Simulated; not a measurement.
Single-point calculation of InSe

The run: single-point calculation of InSe (slab, 8 atoms in the cell). Method and program: DFT PBE+D3(BJ), scalar-relativistic, plane waves, PAW, PAW set soft_1, no spin polarisation.

The structure derives from an entry of the Crystallography Open Database. Figures and captions count atoms from 1; the log counts them from 0 in places.

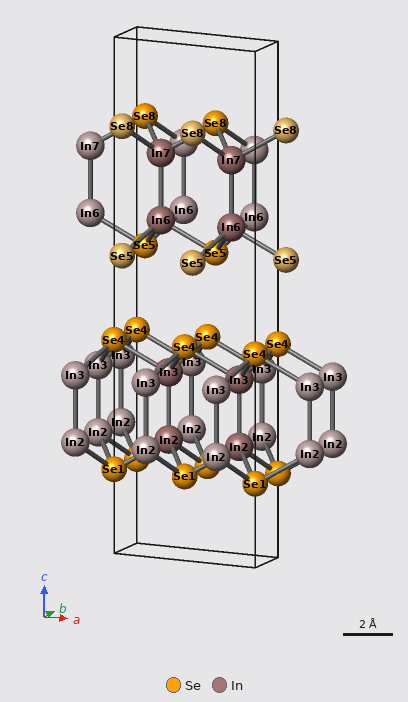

Fig. 1: The structure (ball-and-stick view of the 2 × 1 repeat of the cell, with the vacuum cut short, seen slightly off an axis; neighbours outside the cell are drawn fainter; atoms are numbered from 1 in the order of the input).

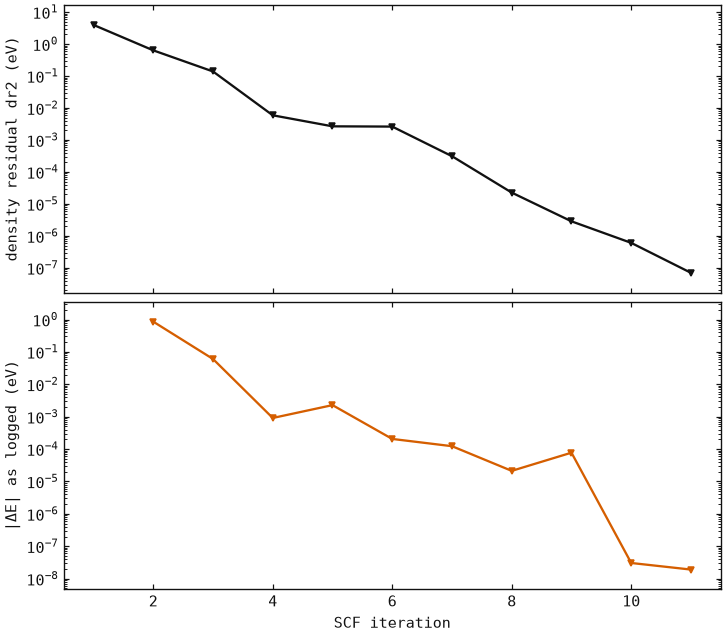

Fig. 2: Convergence of the self-consistent field: density residual dr2 and size of the energy change against the SCF iteration. The residual falls at every step.

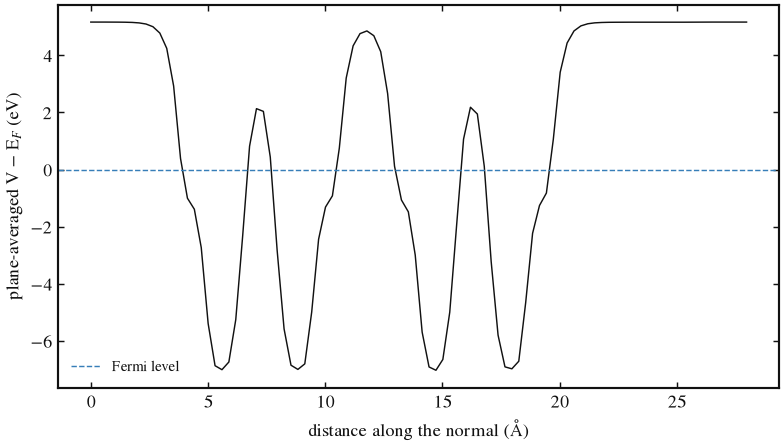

Fig. 3: Plane average of the electrostatic potential energy of an electron across the cell, from the Fermi level. The vacuum level lies 5.16 eV above the Fermi level.

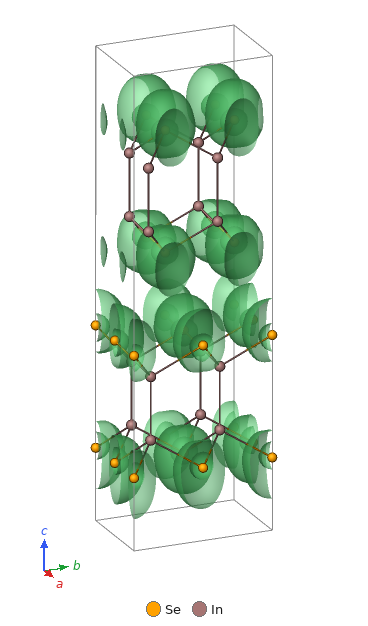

Fig. 4: Isosurface of the ELF at 0.65 (green), seen slightly off an axis. Core shells and regions of very low density are left out. Sticks mark near contacts. Counts are for one cell; the picture repeats the cell along the surface. Profiles from the grid: In–Se (2.66 Å): the ELF is about 0.50 at the midpoint. In–In (2.79 Å): the ELF is about 0.55 at the midpoint. The plotted fields are those of the smooth pseudo-waves, so they aren't physical inside the PAW spheres.

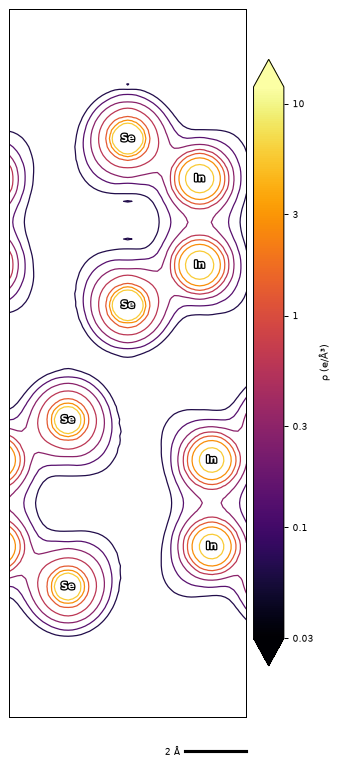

Fig. 5: Valence pseudo-density on the (110) plane of the calculation cell, a cut from vacuum to vacuum. Atoms in the plane: Se and In. In–Se (2.66 Å): ρ at the midpoint is about 0.39 e/Å³. In–In (2.79 Å): the density is about 0.33 e/Å³ at the midpoint. The density dies away to nearly zero in the vacuum.

The input that produced these results follows, with the program's output.

**The input**
```yaml
crystal:
  lattice:
    - [4.0266103962, 0.0, 0.0]
    - [-2.0133051981, 3.4871468942, 0.0]
    - [0.0, 0.0, 28.270710502]
  atoms:
    - { symbol: Se, position: [0.0, 0.0, 0.1591753415] }
    - { symbol: In, position: [0.6666666667, 0.3333333333, 0.204997989] }
    - { symbol: In, position: [0.6666666667, 0.3333333333, 0.3038451602] }
    - { symbol: Se, position: [0.0, 0.0, 0.349667733] }
    - { symbol: Se, position: [0.2222222222, 0.6666666667, 0.480898959] }
    - { symbol: In, position: [-0.4444444444, 0.3333333333, 0.5267216065] }
    - { symbol: In, position: [-0.4444444444, 0.3333333333, 0.6255687776] }
    - { symbol: Se, position: [0.2222222222, 0.6666666667, 0.6713913504] }
basis:
  ecutwfc: 420
kpoints:
  mp_grid: { grid: [9, 9, 1] }
hamiltonian:
  xc: pbe
  pseudopotentials: { kind: paw, paw: { folder: soft_1 } }
  dispersion: d3bj
scf:
  occupations: { method: gaussian, width: 0.05 }
output:
  forces: true
  eigenvalues: true
  write_density: true
  write_potential: true
  elf: true
  volumetric_format: npy
efield:
  axis: 3
  dipole_correction: true
  ramp_width: 0.04
```

Run as:
```bash
dft run input.yaml --threads 1 --pin off --max-ram 3072MiB --backend cpu --events-out ev --progress --plain --runs-dir out
```

**What the program printed**
```
Engine: dft, x86_64-unknown-linux-gnu
Pseudopotentials: kind: paw
Pseudopotential: Se, paw, valence charge 16, recommended cutoff 420 eV (normal), [file]
Pseudopotential: In, paw, valence charge 13, recommended cutoff 420 eV (normal), [file]
Functional definition: PBE
  parameter kappa = 0.804
  parameter beta = 0.06672455060314922
  exchange = pbe_x(kappa = kappa, mu = beta*pi^2/3)
  correlation = pbe_c(beta = beta)
Crystal: 8 atoms, lattice volume = 396.960 Å³
Basis set: ecut = 420 eV, 7811 PW (Γ), exchange–correlation on 54×54×384 points (8 copies of the dense FFT grid, shifted against one another)
Bands: 70, of which v1, the nominal top of the filled ones, is band 58 counted from 1 (57 counted from 0)
Symmetry: 1 space group operations
k-points: 41 of 81 (time reversal used)
Non-local potential: Se, projectors of the file, l = 0: 2, l = 1: 2, l = 2: 3, l = 3: 1
Non-local potential: In, projectors of the file, l = 0: 2, l = 1: 2, l = 2: 2, l = 3: 1
PAW form: soft (Blöchl's): semilocal exchange-correlation on the pseudo side does not see the compensation charge
PAW one-centre angular grid: Se, 590 points (default); XC on 64 Gauss nodes
PAW one-centre angular grid: In, 590 points (default); XC on 64 Gauss nodes
Initial density: superposition of atomic densities (neutral atoms: chi_scale 0, normalization atom)
Initial wavefunctions: pseudopotential atomic-orbital guess
Functional: x = pbe(κ = 0.804, μ = 0.2195149727645171), c = pbe(β = 0.06672455060314922)
SCF iter   1: F=—  HF=-44275.059595 eV  |F-HF|=—  |Δ(HF+E_count)|=         —  Δρ=2.26e-2  dr2=3.97e0  ethr=3.10e-3  p=-0.000 e·Å  D=-2.03e-6 V/Å  ΔV_dip=0.00 eV  dr2_dipole=1.31e-9  V_vac-E_F(+/−)=5.70/5.70 eV  ⟨swp⟩=7.0  Hψ=11997  notcnv=0  defer=17
efield: sawtooth ramp at fractional position 0.8953 (placed from the atoms, in the widest stretch of the axis that holds none; the zero of the levels goes with the place), width 0.0400; the density the first Hamiltonian is built on has a dipole p = -0.000 e·Å; the dipole correction subtracts the counter field D = -2.03e-6 V/Å, which shifts the + side's vacuum level by +0.00 eV against the − side's; the planar-averaged density in the ramp window peaks in size at 4.6e-6 e/Å³
preconditioner: auto → Resta (q_TF=auto, 2.223 Å⁻¹)  ε∞=2.4  [insulator: Δε(μ)=1.412 eV  Ē_g=13.571 eV  σ=0.050 eV  W_gap=1.00  n_scr=86 (ndim 8)  ℏωp=16.2 eV  f_vac=0.397  D(μ)=0.00/eV (n_scr^D=0)  ε∞_Penn≈2.4  vacuum switching on, ρ_ref=1.3e-2 e/Å³]
SCF iter   2: F=—  HF=-44274.199419 eV  |F-HF|=—  |Δ(HF+E_count)|=   8.60e-1  Δρ=1.11e-2  dr2=6.36e-1  ethr=3.10e-3  p=-0.000 e·Å  D=-8.37e-6 V/Å  ΔV_dip=0.00 eV  dr2_dipole=1.24e-8  V_vac-E_F(+/−)=5.70/5.70 eV  ⟨swp⟩=3.1  Hψ=4183  notcnv=0  defer=300
SCF iter   3: F=—  HF=-44274.138918 eV  |F-HF|=—  |Δ(HF+E_count)|=   6.05e-2  Δρ=5.92e-3  dr2=1.39e-1  ethr=5.48e-4  p=0.000 e·Å  D=3.28e-5 V/Å  ΔV_dip=-0.00 eV  dr2_dipole=9.98e-8  V_vac-E_F(+/−)=5.30/5.31 eV  ⟨swp⟩=3.3  Hψ=4077  notcnv=0  defer=300
SCF iter   4: F=—  HF=-44274.138004 eV  |F-HF|=—  |Δ(HF+E_count)|=   9.14e-4  Δρ=1.19e-3  dr2=5.93e-3  ethr=1.20e-4  p=-0.000 e·Å  D=-7.88e-5 V/Å  ΔV_dip=0.00 eV  dr2_dipole=8.04e-7  V_vac-E_F(+/−)=5.21/5.20 eV  ⟨swp⟩=2.0  Hψ=3386  notcnv=0  defer=300
SCF iter   5: F=—  HF=-44274.140287 eV  |F-HF|=—  |Δ(HF+E_count)|=   2.28e-3  Δρ=3.41e-4  dr2=2.68e-3  ethr=5.11e-6  p=0.001 e·Å  D=2.34e-4 V/Å  ΔV_dip=-0.01 eV  dr2_dipole=6.90e-6  V_vac-E_F(+/−)=5.14/5.14 eV  ⟨swp⟩=2.0  Hψ=4132  notcnv=0  defer=300
SCF iter   6: F=—  HF=-44274.140493 eV  |F-HF|=—  |Δ(HF+E_count)|=   2.06e-4  Δρ=2.60e-4  dr2=2.63e-3  ethr=2.31e-6  p=-0.001 e·Å  D=-2.63e-4 V/Å  ΔV_dip=0.01 eV  dr2_dipole=8.49e-6  V_vac-E_F(+/−)=5.19/5.18 eV  ⟨swp⟩=2.0  Hψ=2972  notcnv=0  defer=300
SCF iter   7: F=—  HF=-44274.140370 eV  |F-HF|=—  |Δ(HF+E_count)|=   1.23e-4  Δρ=1.16e-4  dr2=3.12e-4  ethr=2.27e-6  p=-0.000 e·Å  D=-6.77e-5 V/Å  ΔV_dip=0.00 eV  dr2_dipole=5.52e-7  V_vac-E_F(+/−)=5.17/5.17 eV  ⟨swp⟩=1.5  Hψ=2673  notcnv=0  defer=300
SCF iter   8: F=—  HF=-44274.140392 eV  |F-HF|=—  |Δ(HF+E_count)|=   2.13e-5  Δρ=3.65e-5  dr2=2.27e-5  ethr=2.69e-7  p=-0.000 e·Å  D=-9.77e-5 V/Å  ΔV_dip=0.00 eV  dr2_dipole=1.19e-6  V_vac-E_F(+/−)=5.16/5.16 eV  ⟨swp⟩=2.0  Hψ=2922  notcnv=0  defer=300
SCF iter   9: F=—  HF=-44274.140469 eV  |F-HF|=—  |Δ(HF+E_count)|=   7.76e-5  Δρ=1.18e-5  dr2=2.87e-6  ethr=1.96e-8  p=0.000 e·Å  D=1.26e-4 V/Å  ΔV_dip=-0.00 eV  dr2_dipole=1.99e-6  V_vac-E_F(+/−)=5.16/5.16 eV  ⟨swp⟩=2.0  Hψ=3988  notcnv=0  defer=300
SCF iter  10: F=—  HF=-44274.140469 eV  |F-HF|=—  |Δ(HF+E_count)|=   3.05e-8  Δρ=6.87e-6  dr2=6.08e-7  ethr=2.47e-9  p=-0.000 e·Å  D=-6.27e-5 V/Å  ΔV_dip=0.00 eV  dr2_dipole=4.66e-7  V_vac-E_F(+/−)=5.16/5.16 eV  ⟨swp⟩=2.0  Hψ=3406  notcnv=0  defer=300
SCF iter  11: F=-44274.140469 eV  HF=-44274.140469 eV  |F-HF|=3.74e-8  |Δ(HF+E_count)|=   1.91e-8  Δρ=3.33e-6  dr2=7.04e-8  ethr=8.62e-11  p=-0.000 e·Å  D=-1.72e-5 V/Å  ΔV_dip=0.00 eV  dr2_dipole=3.45e-8  V_vac-E_F(+/−)=5.16/5.16 eV  ⟨swp⟩=17.1  Hψ=22866  notcnv=0
SCF 1 converged in 11 iterations: F = -44274.140469 eV  dr2 = 7.04e-8
  greatest PAW one-centre occupation: 1.000 electrons in one spin orbital (limit 2), on the Se atom at site 3 (counted from 0), in its partial waves of l = 2
WARN: The output density's exchange-correlation potential varies sharply where the density is thin. Do not read a vacuum level from v_tot or v_xc, or from such a field of the output density. On a cell that repeats whose density bears no net charge and no dipole along the vacuum's axis use v_es (v_loc + v_h of the components); under efield.dipole_correction with no amplitude use v_es + v_field, which holds any external_charges[].barrier, or the levels of the report's work_function block, which leave it out; under a non-zero efield.amplitude the vacuum is tilted and has no level; on a cell that repeats and bears such a dipole with no correction it is tilted too, and efield.dipole_correction with no amplitude gives each side of its ramp a level where efield: is served; in a cell that repeats whose density bears a net charge (total_charge, or a fill off its count) it is curved and has none; of a slab under crystal.periodic whose density bears no net charge use v_es, which has a level on each side, short of where the two are joined; of another it falls or rises all the way out and has none; of a slab beside external_charges read slab_vacuum_level instead, which it has where they leave it neutral. The grid or the basis barely resolves most such structure, and the values can differ between equally converged runs; as a rule a tighter scf.convergence.dr2_threshold does not remove it. Where the density itself ripples (under the LDA too) a higher basis.ecutwfc lessens it. The files hold the spikes' plane waves up to the density's cutoff. Files: v_tot_of_output_density and the like, and their columns of v_z.tsv (output.write_potential); v_xc_of_output_density and the like, and their columns of v_comp_z.tsv (output.write_potential_components). Measured: with its Gaussian average of σ = 0.25 Å subtracted twice, the exchange-correlation potential is over 0.1 eV at 1 of the grid points where the equally averaged density (valence and model cores) is under 1e-3 e/Å³, and 0.115 eV at the most among them, at an averaged density of 1.3e-8 e/Å³. See output.write_potential in the manual, Limitations
SCF converged after 11 iterations
Free energy (F): -44274.140469 eV
Harris-Foulkes:  -44274.140469 eV  (|F-HF|=3.74e-8)
Internal energy: -44274.140469 eV  (E = F + TS)
E sigma→0 (E₀):  -44274.140469 eV
Fermi energy:    2.120439 eV
Dipole field:    D = 0.000160 V/Å  (p = 0.000351 e·Å, saw-weighted, corrected)
Work function:   Φ+ = 5.1574 eV   Φ− = 5.1619 eV
Levels:          The Fermi level and band energies are counted from a zero that moves with the ramp; work functions are not
--- Per-component energies (eV) ---
  E_band       = -2425.538333
  E_kinetic    = 1314.372394
  E_local      = -75904.399394  (includes V_loc(G=0)·N_el)
  E_nonlocal   = -108.721387
  E_hartree    = 37426.449326
  E_xc         = -910.358987
  E_vxc        = -716.458657  (∫ρ·V_xc dr)
  E_paw        = -25358.711295  (= ΣΔE_a)
  E_vpaw       = -1863.234821  (= ΣTr[D̂ρ^β])
  E_aug_tail   = -0.000879  (compensation charges beyond the density's cutoff)
  E_efield     = 0.000000  (sawtooth field / dipole correction)
  E_vefield    = 0.000000  (∫n·V_field dr)
  E_ewald      = 19269.199182
  E_disp       = -1.969428  (pairwise vdW)
  E_smearing   = -0.000000  (= −TS)
  E_closure    = -0.000000  (closes the sum)
  Σ components = -44274.140469   (vs F -44274.140469, Δ=0.00e0)
--- Forces (eV/Å), atoms counted from 1 ---
  atom   1  Se    -0.00031107     0.00008090     0.00269799
  atom   2  In    -0.00079361     0.00022425     0.00087570
  atom   3  In     0.00273600    -0.00013738     0.03741719
  atom   4  Se    -0.00767807     0.00250210     0.06739425
  atom   5  Se     0.00767799    -0.00250219    -0.06751012
  atom   6  In    -0.00273562     0.00013734    -0.03731592
  atom   7  In     0.00079354    -0.00022422    -0.00077442
  atom   8  Se     0.00031101    -0.00008088    -0.00281754
  max |Σ_I F_I| component: 3.29e-5 eV/Å
--- Band table (eV; the first three rows and the last of 41) ---
  k-point 0: bands = ["-45.3615", "-45.3615", "-45.3614", "-45.3614", "-45.3521", "-45.3521", "-45.3516", "-45.3516", "-45.3343", "-45.3342", "-45.3342", "-45.3342", "-45.3241", "-45.3240", "-45.3235", "-45.3234", "-45.3230", "-45.3229", "-45.3127", "-45.3123", "-12.7231", "-12.7229", "-12.5382", "-12.5380", "-12.5379", "-12.5377", "-12.4550", "-12.4549", "-12.4548", "-12.4547", "-12.4479", "-12.4478", "-12.4476", "-12.4476", "-12.2717", "-12.2717", "-12.2715", "-12.2714", "-12.2406", "-12.2396", "-11.2463", "-11.2046", "-11.1069", "-11.0703", "-4.0980", "-4.0238", "-1.8763", "-1.6444", "0.8115", "0.8336", "0.8347", "0.8498", "0.8969", "0.9077", "0.9091", "0.9277", "0.9798", "1.4408", "2.7610", "3.1703", "4.1138", "4.1748", "6.3500", "6.3541", "6.3732", "6.3776", "6.8176", "7.0017", "7.5527", "7.6090"]
  k-point 1: bands = ["-45.3615", "-45.3615", "-45.3614", "-45.3614", "-45.3521", "-45.3521", "-45.3516", "-45.3516", "-45.3343", "-45.3343", "-45.3342", "-45.3342", "-45.3240", "-45.3240", "-45.3235", "-45.3234", "-45.3230", "-45.3230", "-45.3127", "-45.3122", "-12.7224", "-12.7222", "-12.5781", "-12.5774", "-12.5364", "-12.5361", "-12.4997", "-12.4988", "-12.4513", "-12.4511", "-12.4467", "-12.4465", "-12.4416", "-12.4413", "-12.2994", "-12.2988", "-12.2727", "-12.2725", "-12.2017", "-12.2014", "-11.1231", "-11.0832", "-10.9903", "-10.9554", "-4.0306", "-3.9654", "-1.8901", "-1.7162", "0.1055", "0.1993", "0.2505", "0.3546", "0.6733", "0.6968", "0.7687", "0.7884", "1.1212", "1.4751", "3.3728", "3.6453", "4.7042", "4.7550", "5.7410", "5.7895", "6.4629", "6.4884", "6.8815", "6.9991", "7.1584", "7.3108"]
  k-point 2: bands = ["-45.3614", "-45.3614", "-45.3614", "-45.3613", "-45.3521", "-45.3520", "-45.3516", "-45.3515", "-45.3343", "-45.3343", "-45.3342", "-45.3342", "-45.3240", "-45.3240", "-45.3235", "-45.3234", "-45.3230", "-45.3230", "-45.3127", "-45.3122", "-12.7345", "-12.7337", "-12.6471", "-12.6460", "-12.5928", "-12.5911", "-12.5344", "-12.5342", "-12.4593", "-12.4591", "-12.4261", "-12.4259", "-12.4229", "-12.4226", "-12.3190", "-12.3185", "-12.2752", "-12.2750", "-12.1596", "-12.1594", "-10.8116", "-10.7758", "-10.6938", "-10.6631", "-3.9031", "-3.8675", "-2.1601", "-2.1175", "-0.9053", "-0.7718", "-0.4931", "-0.2130", "0.3339", "0.3636", "0.4647", "0.4916", "1.1405", "1.3729", "3.9413", "4.0957", "4.3746", "4.5048", "6.0101", "6.0637", "6.2552", "6.3776", "6.6079", "6.6394", "7.3547", "7.4965"]
  k-point 40: bands = ["-45.3614", "-45.3614", "-45.3612", "-45.3612", "-45.3521", "-45.3519", "-45.3516", "-45.3514", "-45.3343", "-45.3343", "-45.3343", "-45.3343", "-45.3239", "-45.3239", "-45.3235", "-45.3235", "-45.3230", "-45.3230", "-45.3126", "-45.3121", "-12.8119", "-12.8101", "-12.7075", "-12.7057", "-12.6676", "-12.6673", "-12.5412", "-12.5410", "-12.4665", "-12.4663", "-12.3967", "-12.3965", "-12.3937", "-12.3934", "-12.3297", "-12.3294", "-12.2819", "-12.2817", "-12.1156", "-12.1153", "-10.2338", "-10.2049", "-10.1462", "-10.1237", "-4.0617", "-4.0469", "-3.1730", "-3.1494", "-1.3328", "-1.2184", "-0.5348", "-0.5076", "-0.4323", "-0.4197", "-0.2183", "-0.0324", "0.6483", "0.7749", "3.8851", "3.9402", "4.0673", "4.1146", "5.8464", "5.9125", "6.0164", "6.0850", "6.2572", "6.3701", "8.1122", "8.1522"]
```

**Summary**

| quantity | value |
| --- | --- |
| outcome | converged |
| electrons treated | 116 |
| free energy | −44274.1405 eV |
| vacuum level above the Fermi level, top face | 5.16 eV |
| vacuum level above the Fermi level, bottom face | 5.16 eV |
| Fermi energy | 2.120 eV |
| gap on the k-point mesh | 1.28 eV |
| vacuum level above the Fermi level (upper face) | 5.16 eV |
| largest force (length of the vector) | 0.068 eV/Å |
| hardware | 1 thread of AMD EPYC (Zen 5), 32 GiB of memory available, shared host |
| wall time | 45 s |
| peak memory | 1.1 GiB |

**Notes**

The program warns: the exchange-correlation potential is rough where the density is thin.
